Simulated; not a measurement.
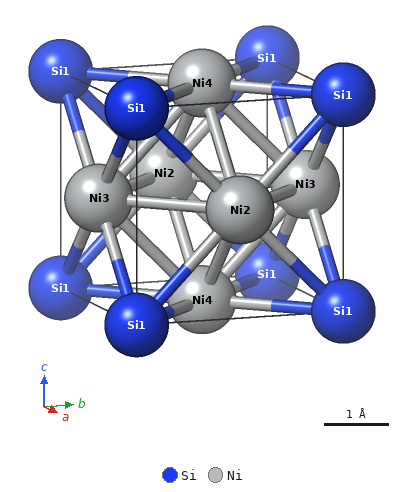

**Figure 1.** The input geometry of the first run (ball-and-stick view of the cell of the calculation, seen slightly off an axis; atoms are numbered from 1 in the order of the input). An atom can appear more than once, as a periodic image. Near neighbours in the periodic cell (some may lie outside the picture): Si has 12 Ni at 2.45 Å; Ni has 8 Ni at 2.45 Å and 4 Si at 2.45 Å.

**What a change does: single-point calculation on Ni3Si**

System: Ni3Si (4 atoms in the cell).
Method of the first run: DFT PBEsol, scalar-relativistic, plane waves, PAW, spin-polarised.

The structure derives from an entry of the Crystallography Open Database. Text and figures count atoms from 1; the logs count them from 0 in places.

### Input, the first run
```yaml
crystal:
  lattice:
    - [3.457784198, 0.0, 0.0]
    - [0.0, 3.457784198, 0.0]
    - [0.0, 0.0, 3.457784198]
  atoms:
    - { symbol: Si, position: [0.0, 0.0, 0.0] }
    - { symbol: Ni, position: [0.0, 0.5, 0.5], spin: 0.05 }
    - { symbol: Ni, position: [0.5, 0.0, 0.5], spin: 0.05 }
    - { symbol: Ni, position: [0.5, 0.5, 0.0], spin: 0.05 }
basis:
  ecutwfc: 420
  ecutrho_ratio: 4
kpoints:
  mp_grid: { grid: [10, 10, 10] }
hamiltonian:
  xc: pbesol
scf:
  occupations: { method: gaussian, width: 0.05 }
output:
  forces: true
  stress: true
  eigenvalues: true
  populations: true
magnetization:
  spin_polarized: true
```

Command:
```bash
dft run input.yaml --threads 4 --pin off --max-ram 7168MiB --backend cpu --events-out ev --progress --plain --runs-dir out
```

Hardware: 4 threads of Intel Xeon (Sapphire Rapids), 32 GiB of memory available, shared host.

### Output, shortened to warnings, some set-up lines, iterations and results (the first run)
```
WARN: the starting moments were not kept: the SCF closed with an absolute magnetisation of 9.5e-6 μB, where they sum to 0.15 μB in size (3 sites). That is at most 0.1 of that sum. Measured as dr2_m measures the in/out step, that magnetisation stands 6.5e-11 eV from none, at or under the dr2_threshold of 1.0e-7 eV: it is no larger than a step whose dr2_m would equal this threshold. The system may …
Basis set: ecut = 420 eV, 799 PW (Γ), exchange–correlation on 48×48×48 points (8 copies of the dense FFT grid, shifted against one another)
Symmetry: 48 space group operations
k-points: 56 of 1000
Initial density: superposition of atomic densities (chi_scale 0.1, normalization cell)
[...]
SCF iter   1: F=—  HF=-18034.806034 eV  |F-HF|=—  |Δ(HF+E_count)|=         —  Δρ=5.27e-2 (↑5.27e-2 ↓4.50e-2)  dr2=2.23e0  dr2_m=7.97e-3  M=0.030 μB ∫|m|=0.042 μB  β_m=0.30  …
SCF iter   2: F=—  HF=-18034.561469 eV  |F-HF|=—  |Δ(HF+E_count)|=   2.45e-1  Δρ=2.00e-2 (↑1.58e-2 ↓2.00e-2)  dr2=4.09e-1  dr2_m=5.71e-3  M=0.017 μB ∫|m|=0.028 μB  β_m=0.29  …
SCF iter   3: F=—  HF=-18035.843552 eV  |F-HF|=—  |Δ(HF+E_count)|=    1.28e0  Δρ=1.83e-2 (↑1.41e-2 ↓1.83e-2)  dr2=4.26e-1  dr2_m=3.65e-3  M=0.015 μB ∫|m|=0.024 μB  β_m=0.40  …
SCF iter   4: F=—  HF=-18037.605911 eV  |F-HF|=—  |Δ(HF+E_count)|=    1.76e0  Δρ=1.77e-2 (↑1.48e-2 ↓1.77e-2)  dr2=4.58e-1  dr2_m=1.07e-3  M=0.014 μB ∫|m|=0.022 μB  β_m=0.39  …
SCF iter   5: F=—  HF=-18038.248556 eV  |F-HF|=—  |Δ(HF+E_count)|=   6.43e-1  Δρ=6.71e-3 (↑6.71e-3 ↓5.48e-3)  dr2=6.13e-2  dr2_m=7.49e-4  M=0.012 μB ∫|m|=0.019 μB  β_m=0.87  …
SCF iter   6: F=—  HF=-18038.531317 eV  |F-HF|=—  |Δ(HF+E_count)|=   2.83e-1  Δρ=3.59e-3 (↑3.59e-3 ↓3.52e-3)  dr2=1.19e-2  dr2_m=1.25e-6  M=0.002 μB ∫|m|=0.003 μB  β_m=0.93  …
SCF iter   7: F=—  HF=-18038.532968 eV  |F-HF|=—  |Δ(HF+E_count)|=   1.65e-3  Δρ=4.53e-4 (↑4.53e-4 ↓4.31e-4)  dr2=2.74e-4  dr2_m=7.10e-8  M=0.000 μB ∫|m|=0.001 μB  β_m=0.97  …
SCF iter   8: F=—  HF=-18038.533129 eV  |F-HF|=—  |Δ(HF+E_count)|=   1.61e-4  Δρ=2.81e-4 (↑2.81e-4 ↓2.50e-4)  dr2=8.52e-5  dr2_m=9.54e-8  M=0.000 μB ∫|m|=0.000 μB  β_m=0.98  …
SCF iter   9: F=—  HF=-18038.533126 eV  |F-HF|=—  |Δ(HF+E_count)|=   2.94e-6  Δρ=3.83e-5 (↑2.56e-5 ↓3.83e-5)  dr2=1.18e-6  dr2_m=1.68e-8  M=0.000 μB ∫|m|=0.000 μB  β_m=0.99  …
SCF iter  10: F=—  HF=-18038.533126 eV  |F-HF|=—  |Δ(HF+E_count)|=   9.96e-8  Δρ=8.34e-6 (↑3.97e-6 ↓8.34e-6)  dr2=5.80e-8  dr2_m=2.80e-9  M=0.000 μB ∫|m|=0.000 μB  β_m=1.00  …
SCF iter  11: F=—  HF=-18038.533126 eV  |F-HF|=—  |Δ(HF+E_count)|=   2.52e-8  Δρ=6.12e-6 (↑4.32e-6 ↓6.12e-6)  dr2=3.01e-8  dr2_m=3.22e-10  M=0.000 μB ∫|m|=0.000 μB  β_m=1.00  …
SCF iter  12: F=-18038.533126 eV  HF=-18038.533126 eV  |F-HF|=8.88e-10  |Δ(HF+E_count)|=   3.64e-9  Δρ=9.84e-7 (↑9.84e-7 ↓7.09e-7)  dr2=8.96e-10  dr2_m=7.65e-12  M=0.000 μB …
SCF 1 converged in 12 iterations: F = -18038.533126 eV  dr2 = 8.96e-10
WARN: the starting moments were not kept: the SCF closed with an absolute magnetisation of 9.5e-6 μB, where they sum to 0.15 μB in size (3 sites). That is at most 0.1 of that sum. Measured as dr2_m measures the in/out step, that magnetisation stands 6.5e-11 eV from none, at or under the …
SCF converged after 12 iterations
Magnetization: 0.0000 μB (29.0000 up, 29.0000 down)
Absolute magnetization: 0.0000 μB (∫|ρ↑−ρ↓|, with the PAW one-centre terms)
Spin contamination: 0.0000 ħ² per cell (⟨S²⟩ above its minimum at these occupations)
Per-site moments (μB) at R_I (Å): [(-3.8355941716258504e-7, 1.0085718448927636), (2.464834855765715e-6, 1.0085718448927636), (2.4648348554956668e-6, 1.0085718448927636), (2.4648348556783912e-6, 1.0085718448927636)]
Free energy (F): -18038.533126 eV
Harris-Foulkes:  -18038.533126 eV  (|F-HF|=8.88e-10)
Internal energy: -18038.530423 eV  (E = F + TS)
E sigma→0 (E₀):  -18038.531774 eV
Entropy (-TS):   -0.002703 eV (-0.676 meV/atom)
Fermi energy:    18.249650 eV
--- Per-component energies (eV) ---
  E_band       = -802.532766
  E_kinetic    = 900.459683
  E_local      = -11432.503661  (includes V_loc(G=0)·N_el)
  E_nonlocal   = 1933.411210
  E_hartree    = 4876.055977
  E_xc         = -313.587041
[...]
```

For the second run the input was changed thus:
```diff
-    - [3.457784198, 0.0, 0.0]
-    - [0.0, 3.457784198, 0.0]
-    - [0.0, 0.0, 3.457784198]
+    - [3.5813798195, 0.0, 0.0]
+    - [0.0, 3.5813798195, 0.0]
+    - [0.0, 0.0, 3.5813798195]
-    - { symbol: Ni, position: [0.0, 0.5, 0.5], spin: 0.05 }
-    - { symbol: Ni, position: [0.5, 0.0, 0.5], spin: 0.05 }
-    - { symbol: Ni, position: [0.5, 0.5, 0.0], spin: 0.05 }
+    - { symbol: Ni, position: [0.0, 0.5, 0.5], spin: 0.8 }
+    - { symbol: Ni, position: [0.5, 0.0, 0.5], spin: 0.8 }
+    - { symbol: Ni, position: [0.5, 0.5, 0.0], spin: 0.8 }
```

What does this change do to the results?

With the same functional and potentials, the second run lies 74.7 meV per atom higher. The pressure goes from 0.65 to −19.37 GPa. The volume per atom goes from 10.34 to 11.48 Å³. The plane waves at Γ go from 799 to 895. On the same kind of shared host the second run took about 2.2 times as long.

### Output, shortened to warnings, some set-up lines, iterations and results (the second run)
```
WARN: the starting moments were not kept: the SCF closed with an absolute magnetisation of 5.8e-6 μB, where they sum to 2.4 μB in size (3 sites). That is at most 0.1 of that sum. Measured as dr2_m measures the in/out step, that magnetisation stands 2.4e-11 eV from none, at or under the dr2_threshold of 1.0e-7 eV: it is no larger than a step whose dr2_m would equal this threshold. The system may …
Basis set: ecut = 420 eV, 895 PW (Γ), exchange–correlation on 48×48×48 points (8 copies of the dense FFT grid, shifted against one another)
Symmetry: 48 space group operations
k-points: 56 of 1000
Initial density: superposition of atomic densities (chi_scale 0.1, normalization cell)
[...]
SCF iter   1: F=—  HF=-18035.208090 eV  |F-HF|=—  |Δ(HF+E_count)|=         —  Δρ=1.08e-1 (↑1.08e-1 ↓4.87e-2)  dr2=1.49e0  dr2_m=2.35e0  M=0.381 μB ∫|m|=0.553 μB  β_m=0.30  …
SCF iter   2: F=—  HF=-18035.114545 eV  |F-HF|=—  |Δ(HF+E_count)|=   9.35e-2  Δρ=7.37e-2 (↑4.99e-2 ↓7.37e-2)  dr2=5.50e-1  dr2_m=1.53e0  M=0.225 μB ∫|m|=0.372 μB  β_m=0.50  …
SCF iter   3: F=—  HF=-18037.032927 eV  |F-HF|=—  |Δ(HF+E_count)|=    1.92e0  Δρ=5.04e-2 (↑2.52e-2 ↓5.04e-2)  dr2=5.67e-1  dr2_m=5.63e-1  M=0.120 μB ∫|m|=0.236 μB  β_m=0.75  …
SCF iter   4: F=—  HF=-18038.365060 eV  |F-HF|=—  |Δ(HF+E_count)|=    1.33e0  Δρ=2.13e-2 (↑2.01e-2 ↓2.13e-2)  dr2=6.84e-1  dr2_m=4.36e-4  M=0.035 μB ∫|m|=0.068 μB  β_m=0.76  …
SCF iter   5: F=—  HF=-18038.235498 eV  |F-HF|=—  |Δ(HF+E_count)|=   1.30e-1  Δρ=7.11e-3 (↑7.11e-3 ↓2.11e-3)  dr2=1.60e-2  dr2_m=4.24e-3  M=0.035 μB ∫|m|=0.060 μB  β_m=0.88  …
[... 26 lines ...]
SCF iter  18: F=—  HF=-18038.234394 eV  |F-HF|=—  |Δ(HF+E_count)|=   4.08e-7  Δρ=2.69e-5 (↑2.69e-5 ↓1.44e-5)  dr2=4.65e-7  dr2_m=2.82e-8  M=0.001 μB ∫|m|=0.001 μB  β_m=0.89  …
SCF iter  19: F=-18038.234394 eV  HF=-18038.234394 eV  |F-HF|=9.86e-10  |Δ(HF+E_count)|=   8.50e-8  Δρ=7.72e-6 (↑7.72e-6 ↓7.19e-6)  dr2=7.01e-9  dr2_m=2.24e-8  M=-0.001 μB …
SCF iter  20: F=-18038.234394 eV  HF=-18038.234394 eV  |F-HF|=6.26e-10  |Δ(HF+E_count)|=   1.46e-8  Δρ=1.07e-6 (↑1.07e-6 ↓7.54e-7)  dr2=1.12e-9  dr2_m=1.64e-10  M=-0.000 μB …
SCF iter  21: F=-18038.234394 eV  HF=-18038.234394 eV  |F-HF|=1.46e-11  |Δ(HF+E_count)|=  2.98e-10  Δρ=3.03e-7 (↑3.03e-7 ↓1.46e-7)  dr2=2.66e-11  dr2_m=1.82e-11  M=0.000 μB …
SCF 2 converged in 21 iterations: F = -18038.234394 eV  dr2 = 2.66e-11
WARN: the starting moments were not kept: the SCF closed with an absolute magnetisation of 5.8e-6 μB, where they sum to 2.4 μB in size (3 sites). That is at most 0.1 of that sum. Measured as dr2_m measures the in/out step, that magnetisation stands 2.4e-11 eV from none, at or under the …
SCF converged after 13 iterations
Magnetization: -0.0000 μB (29.0000 up, 29.0000 down)
Absolute magnetization: 0.0000 μB (∫|ρ↑−ρ↓|, with the PAW one-centre terms)
Spin contamination: 0.0000 ħ² per cell (⟨S²⟩ above its minimum at these occupations)
Per-site moments (μB) at R_I (Å): [(2.4774376819439346e-7, 1.0446224070039054), (-1.535114766246593e-6, 1.0446224070039054), (-1.5351147668648023e-6, 1.0446224070039054), (-1.535114766659837e-6, 1.0446224070039054)]
Free energy (F): -18038.234394 eV
Harris-Foulkes:  -18038.234394 eV  (|F-HF|=3.64e-11)
Internal energy: -18038.231299 eV  (E = F + TS)
E sigma→0 (E₀):  -18038.232846 eV
Entropy (-TS):   -0.003094 eV (-0.774 meV/atom)
Fermi energy:    15.987512 eV
--- Per-component energies (eV) ---
  E_band       = -916.779495
  E_kinetic    = 891.067031
  E_local      = -11916.142033  (includes V_loc(G=0)·N_el)
  E_nonlocal   = 1936.370427
  E_hartree    = 5063.781982
  E_xc         = -308.864140
[...]
```

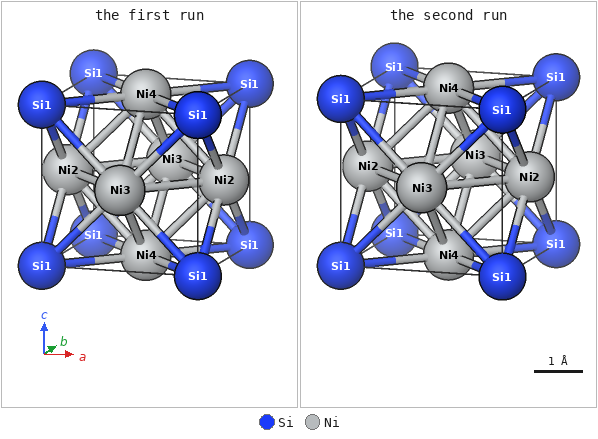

**Figure 2.** The two input geometries at one scale (ball-and-stick view of the cell of the calculation, seen slightly off an axis). The atoms keep their places relative to the cell (all moves are under 0.005 Å). Cell: a = b = c 3.458 → 3.581 Å (+3.6 %). Volume +11.1 %. Among the contacts that change: Si1–Ni2 2.445 → 2.532 Å, Ni2–Ni3 2.445 → 2.532 Å.

### The two runs side by side

| quantity | the first run | the second run |
| --- | --- | --- |
| outcome | converged | converged |
| free energy per atom (eV) | −4509.6333 | −4509.5586 |
| energy per atom, smearing taken to zero (eV) | −4509.6329 | −4509.5582 |
| gap on the mesh (eV) | 0.00 | 0.00 |
| net moment of the cell (μB) | 0.00 | 0.00 |
| absolute moment of the cell (μB) | 0.00 | 0.00 |
| pressure (GPa) | 0.65 | −19.37 |
| volume per atom (Å³) | 10.34 | 11.48 |
| largest force (eV/Å) | 0.000 | 0.000 |
| SCF iterations | 12 | – |
| irreducible k-points | 56 | 56 |
| plane waves at Γ | 799 | 895 |
| wall time (shared host) | 2.9 s | 6.4 s |

For both runs: Warnings: some starting moments were not kept. For the second run: The cell is under a tension of 19.4 GPa at this level, so it is not at its equilibrium volume.
